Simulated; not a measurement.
PtSe$_{2}$

Input file:

```
crystal:
  lattice:
    - [3.71806760024, 0.0, 0.0]
    - [-1.85903380012, 3.2199409948, 0.0]
    - [0.0, 0.0, 5.80752552797]
  atoms:
    - { symbol: Pt, position: [0.0, 0.0, 0.0] }
    - { symbol: Se, position: [0.333333333333, 0.666666666667, 0.225674356534] }
    - { symbol: Se, position: [0.666666666667, 0.333333333333, 0.774325643466] }
kpoints:
  mp_grid: { grid: [8, 8, 6] }
scf:
  occupations: { method: fixed }
hamiltonian:
  xc: r2scan
  pseudopotentials: { kind: paw }
relax:
  f_tol: 0.002
  max_steps: 80
  cell: { p_target: 10 }
output:
  forces: true
  stress: true
  write_density: true
  write_potential: true
  elf: true
  volumetric_format: npy
```

Command:

```sh
dft run input.yaml --threads 1 --pin off --max-ram 3072MiB --backend cpu --events-out ev --progress --plain --runs-dir out
```

Below, planes, directions and counts refer to the conventional cell (a = 3.71 Å, b = 3.71 Å, c = 4.66 Å, α = 90.00°, β = 90.00°, γ = 120.00°).

The fields are those of the relaxed geometry.

Space group P-3m1; computed pressure about 10 GPa in this cell.

Theory: DFT, r2SCAN, PAW with the program's default frozen-core files, scalar-relativistic; relaxation of cell and atoms.

In a PAW calculation such maps are meaningful between the atoms, not at the nuclei.

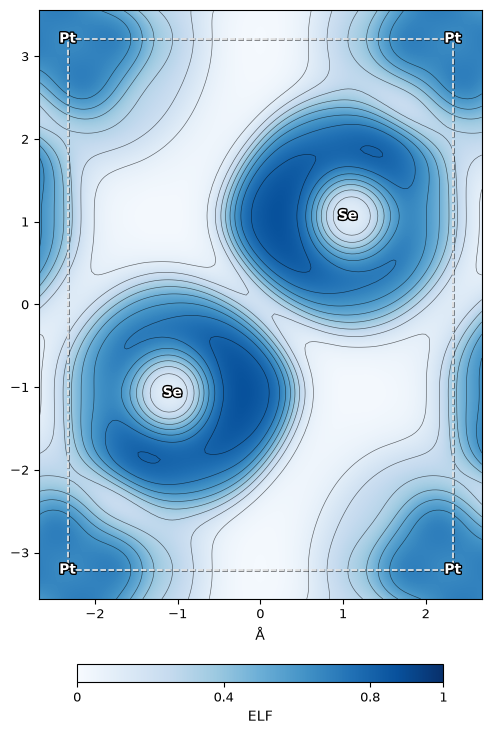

Figure 1. Electron localisation function on the (110) plane of the conventional cell.

What does the map show?

Atoms in the plane: Pt and Se.
Pt–Se (2.49 Å): the ELF is about 0.50 at the midpoint.
The features right at Pt lie inside the PAW spheres, where the map follows smoothed inner orbitals and isn't to be read closely.

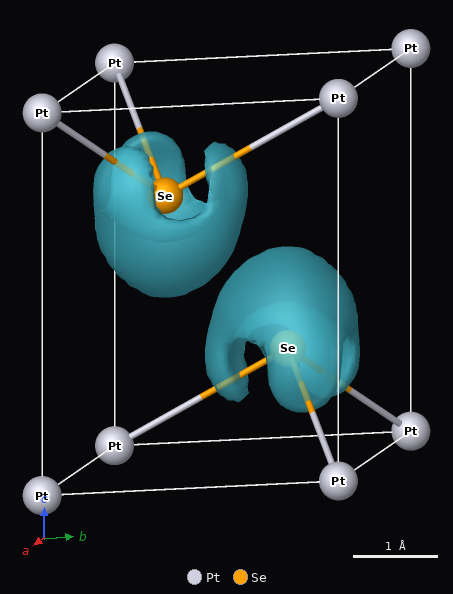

Figure 2. Isosurface of the ELF at 0.75 (cyan), seen slightly off an axis. Core shells and regions of very low density are left out. Sticks mark near contacts.

Where are the electrons localised?

The ELF exceeds this value in two regions wrapped around Se (the valence shell of each), counted in one cell of 3 atoms. Any copies at cell faces, edges or corners count once.

Cost: a run of the r2SCAN relaxation behind this (3 atoms in its input) took 67 s of wall time on one thread of Intel Xeon Platinum 8488C (Sapphire Rapids), with a peak memory of 0.66 GiB. The host was shared, and the program was a development build.
